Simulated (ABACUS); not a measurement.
# Relaxation of cell and atoms, with input and output: TaC

- system: TaC (2 atoms in the cell)
- method: Kohn-Sham DFT of a periodic cell, BLYP, SSSP 1.3 efficiency PBE (ABACUS 3.10.1)

The structure derives from an entry of the Crystallography Open Database.

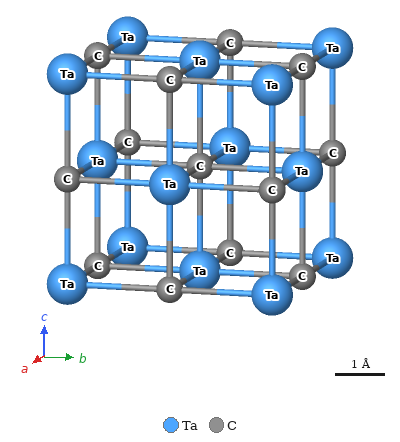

The input geometry (ball-and-stick view of the cell 4 times as large as that of the calculation, set on its symmetry axes, seen slightly off an axis). Near neighbours in the crystal (not all of them lie inside the picture): Ta has 6 C at 2.22 Å; C has 6 Ta at 2.22 Å.

### Input
```python
"""Relaxation by an ASE optimiser with ABACUS as a small file-based calculator."""
import re
import subprocess
import numpy as np
from ase.calculators.calculator import Calculator, all_changes
from ase.filters import FrechetCellFilter
from ase.io import read
from ase.optimize import FIRE
from ase.stress import full_3x3_to_voigt_6_stress
from ase.units import Bohr, GPa

atoms = read("TaC.xyz")
atoms = atoms[(-atoms.numbers).argsort(kind="stable")]  # ABACUS lists atoms element by element
pseudo = {'Ta': 'Ta_pbe_v1.uspp.F.UPF', 'C': 'C.pbe-n-kjpaw_psl.1.0.0.UPF'}
orbital = {}
magmoms = None
kmesh = [8, 8, 8]
params = {
    'suffix': 'TaC',
    'calculation': 'scf',
    'basis_type': 'pw',
    'pseudo_dir': './',
    'symmetry': 1,
    'dft_functional': 'GGA_X_B88+GGA_C_LYP',
    'ecutwfc': 55,
    'pseudo_rcut': 10,
    'nspin': 1,
    'nbands': 13,
    'ks_solver': 'dav',
    'smearing_method': 'fd',
    'smearing_sigma': 0.00367493,
    'scf_thr': 1e-08,
    'scf_nmax': 100,
    'mixing_type': 'broyden',
    'mixing_beta': 0.7,
    'cal_force': 1,
    'cal_stress': 1,
    'ecutrho': 440,
    'kpar': 4,
}


def write_input(atoms):
    symbols = atoms.get_chemical_symbols()
    elements = list(dict.fromkeys(symbols))
    lines = ["ATOMIC_SPECIES"] + [f"{e} {atoms.get_masses()[symbols.index(e)]:.4f} {pseudo[e]}" for e in elements]
    if orbital:
        lines += ["", "NUMERICAL_ORBITAL"] + [orbital[e] for e in elements]
    lines += ["", "LATTICE_CONSTANT", f"{1 / Bohr:.10f}", "", "LATTICE_VECTORS"]
    lines += [" ".join(f"{x:.10f}" for x in v) for v in atoms.cell]
    lines += ["", "ATOMIC_POSITIONS", "Direct"]
    for e in elements:
        lines += ["", e, "0.0", str(symbols.count(e))]
        for i, p in enumerate(atoms.get_scaled_positions(wrap=False)):
            if symbols[i] == e:
                mag = "" if magmoms is None else " mag " + " ".join(str(x) for x in (magmoms[i] if isinstance(magmoms[i], list) else [magmoms[i]]))
                lines.append(" ".join(f"{x:.10f}" for x in p) + " 1 1 1" + mag)
    open("STRU", "w").write("\n".join(lines) + "\n")
    open("KPT", "w").write("K_POINTS\n0\nGamma\n%d %d %d 0 0 0\n" % tuple(kmesh))
    open("INPUT", "w").write("INPUT_PARAMETERS\n" + "".join(f"{k:<20s}{v}\n" for k, v in params.items()))


class Abacus(Calculator):
    implemented_properties = ["energy", "free_energy", "forces", "stress"]

    def calculate(self, atoms=None, properties=("energy",), system_changes=all_changes):
        super().calculate(atoms, properties, system_changes)
        write_input(self.atoms)
        subprocess.run(['mpirun', '-np', '4', 'abacus'], check=True)
        log = open("OUT.TaC/running_scf.log").read()
        if "charge density convergence is achieved" not in log:
            raise RuntimeError("SCF not converged")
        rows = lambda title, n: np.array([l.split()[-3:] for l in log.split(title)[-1].split("\n")[2:2 + n]], float)
        energy = float(re.findall(r"FINAL_ETOT_IS (\S+)", log)[-1])
        stress = -rows("TOTAL-STRESS", 3) / 10 * GPa  # ABACUS prints kbar, compression positive
        self.results = dict(energy=energy, free_energy=energy, forces=rows("TOTAL-FORCE", len(self.atoms)), stress=full_3x3_to_voigt_6_stress(stress))


atoms.calc = Abacus()
opt = FIRE(FrechetCellFilter(atoms), logfile="opt.log", trajectory="relax.traj")
print("optimiser converged:", opt.run(fmax=0.03, steps=60))
```

### File TaC.xyz
```
2
Lattice="0.0000000000 2.2230000000 2.2230000000 2.2230000000 0.0000000000 2.2230000000 2.2230000000 2.2230000000 0.0000000000" Properties=species:S:1:pos:R:3 pbc="T T T"
Ta     0.0000000000      0.0000000000      0.0000000000
C      2.2230000000      2.2230000000      2.2230000000
```

### File INPUT
```
INPUT_PARAMETERS
suffix              TaC
calculation         scf
basis_type          pw
pseudo_dir          ./
symmetry            1
dft_functional      GGA_X_B88+GGA_C_LYP
ecutwfc             55
pseudo_rcut         10
nspin               1
nbands              13
ks_solver           dav
smearing_method     fd
smearing_sigma      0.00367493
scf_thr             1e-08
scf_nmax            100
mixing_type         broyden
mixing_beta         0.7
cal_force           1
cal_stress          1
ecutrho             440
kpar                4
```

### File STRU
```
ATOMIC_SPECIES
Ta 180.9479 Ta_pbe_v1.uspp.F.UPF
C 12.0110 C.pbe-n-kjpaw_psl.1.0.0.UPF

LATTICE_CONSTANT
1.8897261258

LATTICE_VECTORS
0.0000000000 2.2230000000 2.2230000000
2.2230000000 0.0000000000 2.2230000000
2.2230000000 2.2230000000 0.0000000000

ATOMIC_POSITIONS
Direct

Ta
0.0
1
0.0000000000 0.0000000000 -0.0000000000 1 1 1

C
0.0
1
0.5000000000 0.5000000000 0.5000000000 1 1 1
```

### File KPT
```
K_POINTS
0
Gamma
8 8 8 0 0 0
```

Run as:
```bash
OMP_NUM_THREADS=1 python run_abacus.py > log
```

### What the program printed
```
ABACUS v3.10.1

               Atomic-orbital Based Ab-initio Computation at UStc

 ------------------------------------------------------------------------------------

 READING GENERAL INFORMATION
                           global_out_dir = OUT.TaC/
                           global_in_card = INPUT
                               pseudo_dir = ./
                              orbital_dir =
                                    DSIZE = 4
                                    GSIZE = 1

 READING UNITCELL INFORMATION
                                    ntype = 2
                  lattice constant (Bohr) = 1.88973
              lattice constant (Angstrom) = 1

 READING ATOM TYPE 1
                               atom label = Ta
                      L=0, number of zeta = 1
                      L=1, number of zeta = 1
                      L=2, number of zeta = 1
             number of atom for this type = 1

 READING ATOM TYPE 2
                               atom label = C
                      L=0, number of zeta = 1
                      L=1, number of zeta = 1
                      L=2, number of zeta = 1
             number of atom for this type = 1

                        TOTAL ATOM NUMBER = 2
DIRECT COORDINATES
    atom                   x                   y                   z     mag                  vx                  vy                  vz
taud_Ta1            0.0000000000        0.0000000000        0.0000000000  0.0000        0.0000000000        0.0000000000        0.0000000000
taud_C1            0.5000000000        0.5000000000        0.5000000000  0.0000        0.0000000000        0.0000000000        0.0000000000

                          Volume (Bohr^3) = 148.267
                             Volume (A^3) = 21.9709

 Lattice vectors: (Cartesian coordinate: in unit of a_0)
                   +0              +2.223              +2.223
               +2.223                  +0              +2.223
               +2.223              +2.223                  +0
 Reciprocal vectors: (Cartesian coordinate: in unit of 2 pi/a_0)
            -0.224921           +0.224921           +0.224921
            +0.224921           -0.224921           +0.224921
            +0.224921           +0.224921           -0.224921
 The esolver type has been set to : ksdft_pw

                PAO radial cut off (Bohr) = 10

 Read in pseudopotential file is Ta_pbe_v1.uspp.F.UPF
                     pseudopotential type = US
          exchange-correlation functional = PBE
                 nonlocal core correction = 1
                        valence electrons = 13
                                     lmax = 3
                           number of zeta = 5
                     number of projectors = 7
                           L of projector = 0
                           L of projector = 0
                           L of projector = 1
                           L of projector = 1
                           L of projector = 2
                           L of projector = 2
                           L of projector = 3
 XC functional updated to : GGA_X_B88+GGA_C_LYP
          exchange-correlation functional = GGA_X_B88+GGA_C_LYP
 !!!!!!!!!!!!!!!!!!!!!!!!!!!!!!!!!!!!!!!!!!!!!!!!!!!!!!!!!
                         NOTICE
 !!!!!!!!!!!!!!!!!!!!!!!!!!!!!!!!!!!!!!!!!!!!!!!!!!!!!!!!!

 PAW POTENTIAL IS NOT SUPPORTED
 CHECK IN FILE : OUT.TaC/warning.log

 !!!!!!!!!!!!!!!!!!!!!!!!!!!!!!!!!!!!!!!!!!!!!!!!!!!!!!!!!
                         NOTICE
 !!!!!!!!!!!!!!!!!!!!!!!!!!!!!!!!!!!!!!!!!!!!!!!!!!!!!!!!!
 Check in file : OUT.TaC/warning.log
```

### File warning.log
```
dft_functional readin is: GGA_X_B88+GGA_C_LYP
 dft_functional in pseudopot file is: PBE
 Please make sure this is what you need
 Pseudopot_upf::read_pseudo_upf201_header  warning : PAW POTENTIAL IS NOT SUPPORTED
```

### Outcome

```tsv
quantity	value
outcome	refused by the program
space group (tolerance 0.01 Å)	Fm-3m (225)
electrons treated	17
hardware	4 threads of Intel Xeon (Sapphire Rapids), 16 GiB of memory available, shared host
```

### Diagnosis

The program refused the input: “PAW POTENTIAL IS NOT SUPPORTED”

Timing: the BLYP cell relaxation behind this (2 atoms in its input) lasted 0.92 s of wall time on 4 MPI ranks of Intel Xeon Platinum 8488C (Sapphire Rapids). The machine was shared, so the time is rough.
